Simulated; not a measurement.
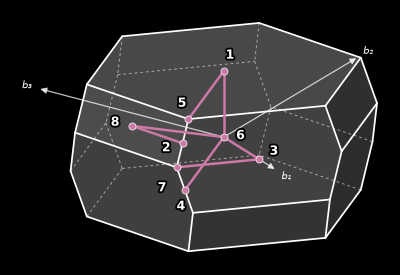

For IrPt, the input geometry of an electronic-structure calculation (not necessarily at equilibrium): the first Brillouin zone of a rhombohedral lattice (hR; extended symbol hR1) is drawn with its special points numbered. All values are computed from the atomic coordinates in the standard setting (tolerance 0.002 Å).

a = 2.785 Å, b = 2.785 Å, c = 13.499 Å, α = 90.00°, β = 90.00°, γ = 120.00°.

Labels and path follow the convention of Hinuma et al. (2017), as computed by seekpath; the arrows show the directions of the reciprocal primitive vectors b₁, b₂, b₃, in which coordinates are given.

### Give the label and coordinates of each numbered point.

```
no.  label           coordinates
  1      T       (1/2, 1/2, 1/2)
  2     S₂     (0.656, 0, 0.344)
  3      L           (1/2, 0, 0)
  4     S₀    (0.344, −0.344, 0)
  5     H₂   (0.812, 0.188, 1/2)
  6      Γ             (0, 0, 0)
  7     H₀  (1/2, −0.188, 0.188)
  8      F         (1/2, 0, 1/2)
```

Run time: the PBEsol single point behind this (2 atoms in its input) took 7.5 s of wall time on one thread of Intel Xeon 6975P-C (Granite Rapids), with a peak memory of 0.61 GiB. The host was shared with other jobs. The program was a development build.
